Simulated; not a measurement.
System: Si₂W, space group I4/mmm (No. 139).

Starting cell:
```
CELL_PARAMETERS angstrom
0.00000 3.20250 0.00000
1.60125 1.60125 -3.90787
-4.80375 1.60125 -3.90787
ATOMIC_POSITIONS crystal
Si 0.33450 0.99825 0.33275
Si 0.33450 0.49825 0.83275
Si 0.66550 0.50175 0.16725
Si 0.66550 0.00175 0.66725
W 0.00000 0.00000 0.00000
W 0.00000 0.50000 0.50000
```

Displacement pattern for amplitude 1 (x, y, z for each atom, in the order of the cell):
```csv
atom,x,y,z
Si1,0.00,0.03,0.00
Si2,0.00,-0.03,0.00
Si3,0.00,-0.03,0.00
Si4,0.00,0.03,0.00
W5,0.00,-1.00,0.00
W6,0.00,1.00,0.00
```

Calculation: a normal mode of the cell frozen into a crystal at growing amplitude, by plane-wave density functional theory with PAW datasets, free energies less that of the undisturbed cell, pressure positive in compression; scalar-relativistic. Level: PBEsol, no spin polarisation.

wave cutoff 420 eV; k mesh 16×16×16; occupations Gaussian; smearing width 0.15 eV; k shift (0, 0, 0) (mesh steps); start relaxed.

The points at mode amplitude −0.225, −0.075, 0.15 and 0.3 follow from computed ones by symmetry.

What does the calculation give for the energy change, force along the mode and pressure against mode amplitude? The mode amplitude takes the values −0.3000, −0.2250, −0.1500, −0.0750, 0.0000, 0.0375, 0.0750, 0.1125, 0.1500, 0.1875, 0.2250, 0.2625, 0.3000 Å.

The energy rises on both sides of the starting structure, which is therefore the lowest of these points. The energy change is 1311.4 meV/cell at mode amplitude −0.3000 Å and 1311.4 meV/cell at 0.3000 Å; the lowest computed point is at mode amplitude 0.0000 Å (0.0 meV/cell), in a single well. The force along the mode falls from 9.4 eV/Å at mode amplitude −0.3000 Å to −9.4 eV/Å at 0.3000 Å, and changes sign near 0.000 Å. The pressure goes from 9.478 GPa at mode amplitude −0.3000 Å to 9.478 GPa at 0.3000 Å, not monotonically, with a low of 0.006 GPa at 0.0000 Å.

| mode amplitude, largest move (Å) | energy change (meV/cell) | force along the mode (eV/Å) | pressure (GPa) |
| --- | --- | --- | --- |
| −0.3000 | 1311.4 | 9.4 | 9.478 |
| −0.2250 | 707.9 | 6.7 | 5.495 |
| −0.1500 | 300.7 | 4.2 | 2.525 |
| −0.0750 | 72.0 | 2.0 | 0.657 |
| 0.0000 | 0.0 | 0.0 | 0.006 |
| 0.0375 | 17.7 | −1.0 | 0.171 |
| 0.0750 | 72.0 | −2.0 | 0.657 |
| 0.1125 | 165.4 | −3.0 | 1.447 |
| 0.1500 | 300.7 | −4.2 | 2.525 |
| 0.1875 | 480.7 | −5.4 | 3.879 |
| 0.2250 | 707.9 | −6.7 | 5.495 |
| 0.2625 | 984.2 | −8.0 | 7.364 |
| 0.3000 | 1311.4 | −9.4 | 9.478 |

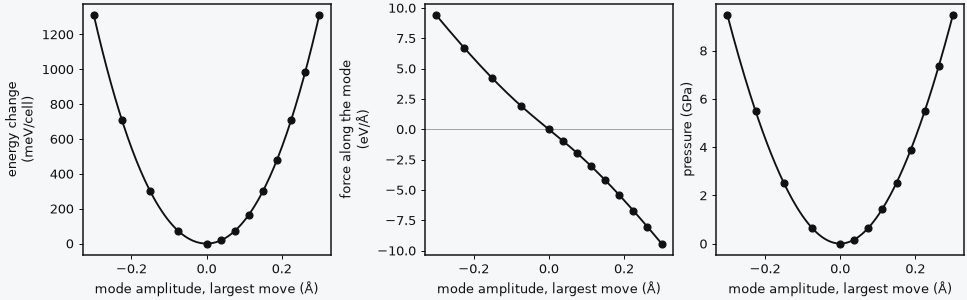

Cost: 9 of the runs behind this (PBEsol single point; inputs of 6 atoms) took 28 to 31 s of wall time each (median 30 s), on 2 threads of AMD EPYC 9R45 (Zen 5). Launch command: `dft run input.yaml --threads 2 --pin off --max-ram 5120MiB --backend cpu --events-out ev --progress --plain --runs-dir out`. The hosts were shared with other jobs. The program was a development build.
